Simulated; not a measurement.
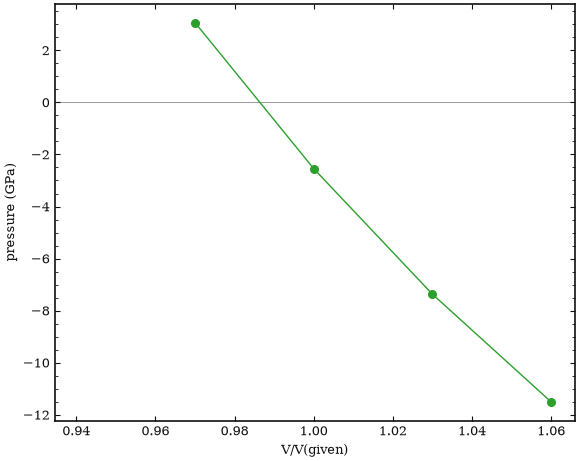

The picture above shows the pressure against V/V(given) for LuN, space group Fm-3m (No. 225).

Cell as given: a = 3.340 Å, b = 3.340 Å, c = 3.340 Å, α = 60.00°, β = 60.00°, γ = 60.00°; 2 atoms.

Calculation: periodic Kohn-Sham DFT of a crystal at fixed atoms, scaled to the stated factor times the given cell; pressure positive in compression. Level: PBEsol.

```json
{"setting": "method", "value": "frozen-core PAW"}
{"setting": "relativity", "value": "scalar"}
{"setting": "k mesh", "value": "12×12×12"}
{"setting": "occupations", "value": "Fermi–Dirac"}
{"setting": "smearing width", "value": "0.05 eV"}
{"setting": "wave cutoff", "value": "420 eV"}
{"setting": "PAW set", "value": "soft_2"}
```

V(given) is 13.18 Å³/atom.

The point at V/V(given) 0.941 is left out of the plot. What does the calculation give there?

```
V/V(given)  pressure (GPa)
     0.941             9.5
```

Note: PAW files made with PBE; no spin-orbit coupling on heavy atoms.

Run times: 5 timed runs behind this (inputs of 2 atoms) took 4.3 to 14 s of wall time each (median 4.4 s), on one thread of Arm Neoverse V1. Launch command: `dft run input.yaml --threads 1 --pin off --max-ram 2048MiB --backend cpu --events-out ev --progress --plain --runs-dir out`. The hosts were shared, and the program was a development build.
